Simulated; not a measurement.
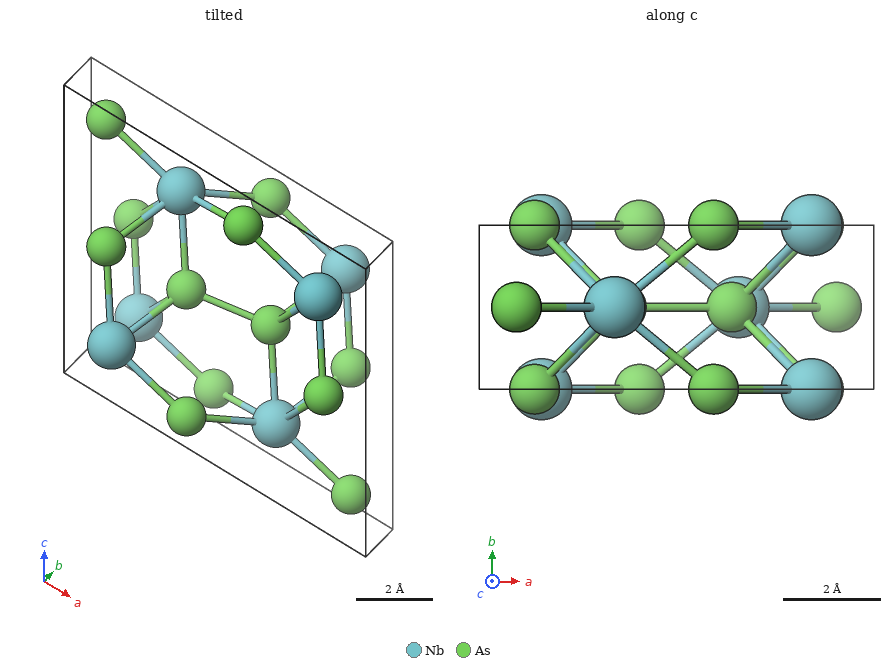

View slightly off an axis and along the c axis, drawn as a ball-and-stick model. Atoms at the boundary of the conventional unit cell (the box) are drawn once for each face, edge or corner they touch.

What ratio of elements does the structure have?

Answer. NbAs$_{2}$. The cell holds 4 Nb, 8 As, counting shared atoms by their share.

Identify the Bravais lattice.

Answer. Base-centred monoclinic.

Determine the space group.

Answer. C2/m (No. 12), with Nb on 4i, As on 4i and As on 4i.

Describe the connectivity.

Answer. The bonds build a three-dimensional framework.

Its origin is a measured structure from the Crystallography Open Database. Earlier steps of the study, as a rule a relaxation of our own, may have changed the cell and positions, so they can lie some per cent off the listed ones. A calculation with the program used it as input.

Cost: the PBE single point behind this (6 atoms in its input) took 76 s of wall time on one thread of Intel Xeon at 2.7 GHz, with a peak memory of 1.1 GiB. The host was shared, and the program was a development build.
